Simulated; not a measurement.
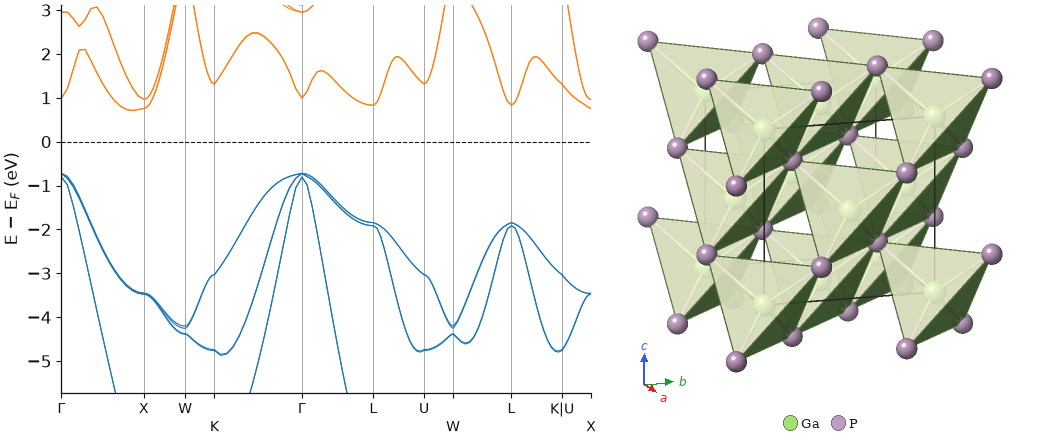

Band structure, beside the structure. Energies are counted from the Fermi level.

Calculation on zincblende GaP, space group F-43m, 2 atoms in the primitive cell; cubic a = 5.451 Å.

Level of theory: PBEsol, built-in PAW, spin-orbit coupling, no magnetisation, 6×6×6 k mesh, 420 eV cutoff, Fermi-Dirac smearing of 0.05 eV.

Read off the fundamental gap and say whether it is direct.

Answer. The material is gapped. The gap along this path is 1.43 eV and indirect, from the valence-band top at Γ to the conduction-band bottom between Γ and X; the smallest direct gap is 1.71 eV, at Γ. At X the lowest conduction band lies only 0.05 eV higher.

What are the direct gaps at Γ, K and X?

Answer. The direct gaps are 1.71 eV at Γ, 4.34 eV at K and 4.21 eV at X.

How far under the valence-band top at Γ does the next level lie, and what are the degeneracies?

Answer. The valence-band top at Γ is fourfold; a twofold level follows 0.09 eV lower.

The PAW data sets were made with another functional. Measured GaP has its conduction bottom near X; the order of its valleys hangs on the functional and the volume. LDA, GGA and most meta-GGA functionals understate gaps.

The PBEsol band structure with spin-orbit coupling behind this (2 atoms in its input) needed 8.6 s of wall time on 2 threads of Intel Xeon Platinum 8488C (Sapphire Rapids), with a peak memory of 0.48 GiB. Command: `dft run input.yaml --threads 2 --pin off --max-ram 5632MiB --backend cpu --events-out ev --progress --plain --runs-dir out`. The host was shared with other jobs. The program was a development build.
